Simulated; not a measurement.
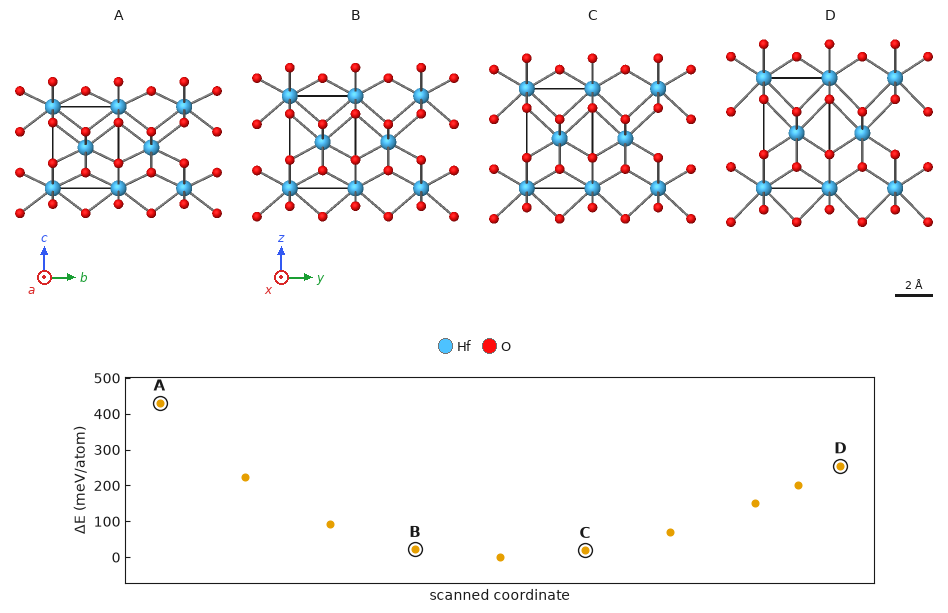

A scan of a crystal of HfO2 (P4_2/nmc) along one coordinate. x, y and z are the Cartesian axes of the input. A ball-and-stick model of the cell of the calculation, repeated 1 × 2 × 1 with one cell outlined, seen along the a axis.

All numbers below come from DFT PBE, scalar-relativistic, plane waves, PAW. (plane-wave cutoff 420 eV; k-point mesh 6 × 6 × 4; occupations gaussian; smearing width 0.05 eV; no spin polarisation). Energies (free energies at the smearing named) are counted from the relaxed crystal.

**What is being scanned?**

The cell is strained along z alone, with the atoms kept at their fractional coordinates. In the frames the strain is −0.15 (A), −0.0375 (B), 0.0375 (C), 0.15 (D). Of the computed points the lowest is at the strain 0.00, 0 meV/atom. The end points stand at 430 meV/atom (−0.15) and 255 meV/atom (0.15). The distortion keeps the space group P4_2/nmc. At the strain −0.15 the cell of the drawing goes c 5.264 → 4.474 Å.

Time and hardware: 10 of the runs behind this (PBE single point; inputs of 6 atoms) needed 3.8 to 5.3 s of wall time each (median 4.6 s), on one thread of Arm Neoverse V2. The hosts were shared, and the program was a development build.
